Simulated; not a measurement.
**Energy of ZnSe along a shift of atoms along one path**

System: ZnSe (4 atoms in the cell).
Method: DFT PBE, scalar-relativistic, plane waves, PAW, no spin polarisation.

The 7 runs differ only in the geometry, by a shift of atoms along one path in a fixed cell. The shift s is measured from run 4: Zn1 moves along the Cartesian direction (0.00, 1.00, 0.00), and Zn2, Se3 and Se4 with it in fixed proportion. The structure derives from an entry of the Crystallography Open Database.

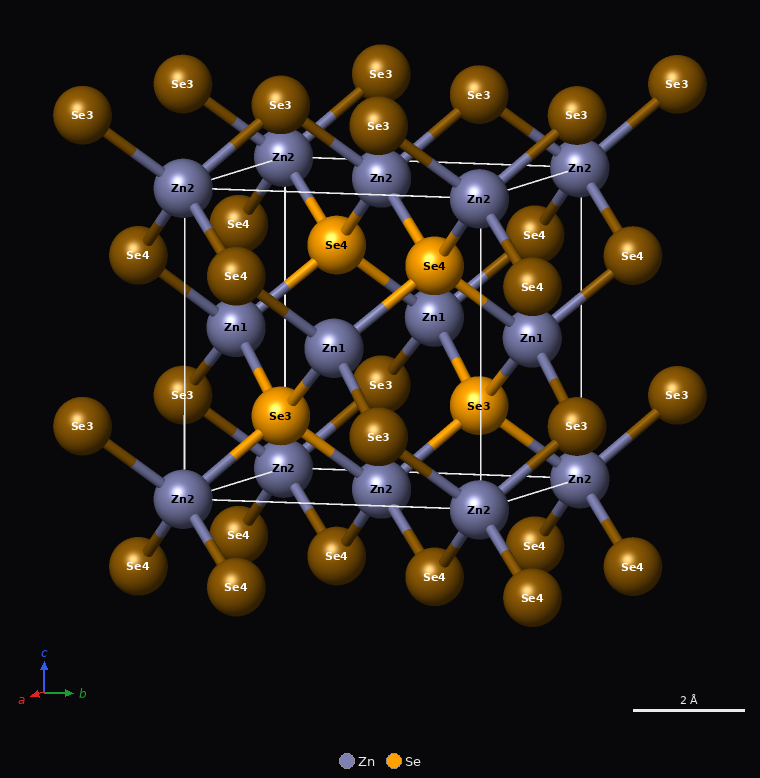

Figure 1. The structure of run 4 (ball-and-stick view of the cell 2 times as large as that of the calculation, set on its symmetry axes, seen slightly off an axis; neighbours outside the cell are drawn fainter; atoms are numbered from 1 in the order of the input). An atom can appear more than once, as a periodic image.

**Input of run 4**
```yaml
crystal:
  lattice:
    - [0.0, -2.8338, -2.8338]
    - [0.0, 2.8338, -2.8338]
    - [5.6676, 0.0, 0.0]
  atoms:
    - { symbol: Zn, position: [0.4867668855, 0.5132331145, 0.5] }
    - { symbol: Zn, position: [0.0132331145, -0.0132331145, 0.0] }
    - { symbol: Se, position: [-0.0096088083, 0.4903911917, 0.25] }
    - { symbol: Se, position: [0.5096088083, 0.0096088083, 0.75] }
basis:
  ecutwfc: 420
kpoints:
  mp_grid: { grid: [8, 8, 6] }
hamiltonian:
  xc: pbe
scf:
  occupations: { method: gaussian, width: 0.05 }
output:
  forces: true
  stress: true
  eigenvalues: true
```

Command:
```bash
dft run input.yaml --threads 2 --pin off --max-ram 5120MiB --backend cpu --events-out ev --progress --plain --runs-dir out
```

Lattice vectors (Å) and fractional positions of run 4:
```
   0.000000   -2.833800   -2.833800
   0.000000    2.833800   -2.833800
   5.667600    0.000000    0.000000
Zn  0.486767  0.513233  0.500000
Zn  0.013233 -0.013233  0.000000
Se -0.009609  0.490391  0.250000
Se  0.509609  0.009609  0.750000
```

Run 6 differs from it as follows:
```diff
-    - { symbol: Zn, position: [0.4867668855, 0.5132331145, 0.5] }
-    - { symbol: Zn, position: [0.0132331145, -0.0132331145, 0.0] }
-    - { symbol: Se, position: [-0.0096088083, 0.4903911917, 0.25] }
-    - { symbol: Se, position: [0.5096088083, 0.0096088083, 0.75] }
+    - { symbol: Zn, position: [0.4603006564, 0.5396993436, 0.5] }
+    - { symbol: Zn, position: [0.0396993436, -0.0396993436, 0.0] }
+    - { symbol: Se, position: [-0.028826425, 0.471173575, 0.25] }
+    - { symbol: Se, position: [0.528826425, 0.028826425, 0.75] }
```

**Results, with one run withheld**

| run | shift s of Zn1 (Å) | free energy per atom, from the lowest run given (meV) | pressure (GPa) | gap on the mesh (eV) | force along the path (eV/Å) |
| --- | --- | --- | --- | --- | --- |
| 1 | −0.3750 | 38.00 | 1.12 | 1.18 | 1.054 |
| 2 | −0.2250 | 8.89 | 1.85 | 1.26 | 0.508 |
| 3 | −0.0375 | 0.00 | 2.09 | 1.29 | −0.126 |
| 4 | 0.0000 | 1.77 | 2.04 | 1.28 | −0.252 |
| 5 | 0.1125 | 14.27 | 1.71 | 1.24 | −0.640 |
| 6 | 0.1500 | ? | ? | ? | ? |
| 7 | 0.1875 | 28.79 | 1.34 | 1.20 | −0.912 |

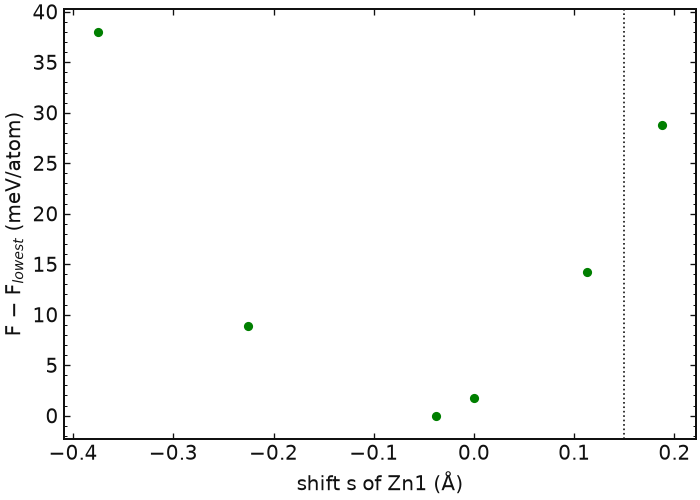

Figure 2. Free energy per atom of the runs given; the dotted line marks run 6.

What should run 6 give?

A cubic polynomial in the coordinate, fitted to the 6 runs given, misses them by at most 0.10 meV per atom. With x = s + 0.0562, it reads F = −0.52189 + 16.408 x + 427.57 x² − 8.7871 x³ (meV per atom). At run 6 it gives 20.96 meV per atom, and the run itself gives 20.89. The slope of the fit gives a force −dF/ds of −0.766 eV/Å along the path (summed over the atoms that move), and the printed forces give −0.774 eV/Å. The fit has its minimum at s = −0.0754 Å. The gap on the mesh lies between 1.18 eV (run 1) and 1.29 eV (run 3); run 6 has 1.22 eV. These are gaps of this functional on this mesh, which can miss the band edges; they aren't the measured gap.

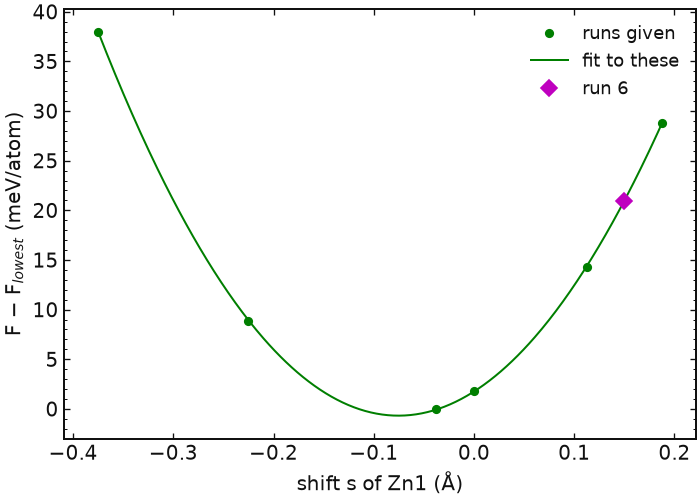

Figure 3. The fit and the withheld run.

**Output, shortened to warnings, some set-up lines, iterations and results (run 6)**
```
Basis set: ecut = 420 eV, 1787 PW (Γ), exchange–correlation on 54×54×80 points (8 copies of the dense FFT grid, shifted against one another)
Symmetry: 4 space group operations
k-points: 84 of 384 (time reversal used)
Initial density: superposition of atomic densities (neutral atoms: chi_scale 0, normalization atom), corrected by the library's trained network
[...]
SCF iter   1: F=—  HF=-17578.967758 eV  |F-HF|=—  |Δ(HF+E_count)|=         —  Δρ=8.35e-4  dr2=8.05e-4  ethr=1.77e-3  ⟨swp⟩=6.0  Hψ=12139  notcnv=0
SCF iter   2: F=—  HF=-17578.967600 eV  |F-HF|=—  |Δ(HF+E_count)|=   1.58e-4  Δρ=5.59e-4  dr2=4.08e-4  ethr=1.44e-6  ⟨swp⟩=2.0  Hψ=5880  notcnv=0
SCF iter   3: F=—  HF=-17578.967701 eV  |F-HF|=—  |Δ(HF+E_count)|=   1.02e-4  Δρ=3.78e-4  dr2=8.63e-5  ethr=7.29e-7  ⟨swp⟩=2.0  Hψ=5047  notcnv=0
SCF iter   4: F=—  HF=-17578.967594 eV  |F-HF|=—  |Δ(HF+E_count)|=   1.08e-4  Δρ=1.29e-4  dr2=1.63e-5  ethr=1.54e-7  ⟨swp⟩=2.0  Hψ=5047  notcnv=0
SCF iter   5: F=—  HF=-17578.967578 eV  |F-HF|=—  |Δ(HF+E_count)|=   1.53e-5  Δρ=8.97e-5  dr2=5.66e-6  ethr=2.91e-8  ⟨swp⟩=2.0  Hψ=5047  notcnv=0
SCF iter   6: F=—  HF=-17578.967577 eV  |F-HF|=—  |Δ(HF+E_count)|=   1.44e-6  Δρ=2.48e-5  dr2=1.03e-6  ethr=1.01e-8  ⟨swp⟩=2.0  Hψ=4039  notcnv=0
SCF iter   7: F=-17578.967578 eV  HF=-17578.967578 eV  |F-HF|=8.03e-8  |Δ(HF+E_count)|=   9.89e-7  Δρ=7.26e-6  dr2=5.45e-8  ethr=1.79e-10  ⟨swp⟩=5.9  Hψ=13430  notcnv=0
SCF 1 converged in 7 iterations: F = -17578.967578 eV  dr2 = 5.45e-8
SCF converged after 7 iterations
Free energy (F): -17578.967578 eV
Harris-Foulkes:  -17578.967578 eV  (|F-HF|=8.03e-8)
Internal energy: -17578.967578 eV  (E = F + TS)
E sigma→0 (E₀):  -17578.967578 eV
Fermi energy:    7.410251 eV
--- Per-component energies (eV) ---
  E_band       = -761.941515
  E_kinetic    = 499.721546
  E_local      = -8745.928398  (includes V_loc(G=0)·N_el)
  E_nonlocal   = 36.935706
  E_hartree    = 4052.087921
  E_xc         = -482.716607
  E_vxc        = -300.187952  (∫ρ·V_xc dr)
  E_paw        = -7478.903012  (= ΣΔE_a)
  E_vpaw       = -356.653917  (= ΣTr[D̂ρ^β])
  E_aug_tail   = -0.001865  (compensation charges beyond the density's cutoff)
  E_ewald      = -5460.162869
  E_smearing   = -0.000000  (= −TS)
  E_closure    = -0.000000  (closes the sum)
  Σ components = -17578.967578   (vs F -17578.967578, Δ=0.00e0)
--- Forces (eV/Å), atoms counted from 1 ---
  atom   1  Zn     0.00000000    -0.21512988    -0.00000000
  atom   2  Zn     0.00000000     0.21512988     0.00000000
  atom   3  Se     0.00000000     0.00000000    -0.23666619
  atom   4  Se     0.00000000     0.00000000     0.23666619
  max |Σ_I F_I| component: 2.78e-17 eV/Å
--- Stress (GPa, compression-positive) ---
        1.679739       0.000000       0.000000
        0.000000       1.542599       0.000000
        0.000000       0.000000       1.399996
  P = ⅓ Tr σ = 1.5408 GPa (15.408 kbar)
```

Run times: 7 timed runs behind this (PBE single point; inputs of 4 atoms) needed 21 to 22 s of wall time each (median 21 s), on 2 threads of Arm Neoverse N1. The hosts were shared, and the program was a development build.
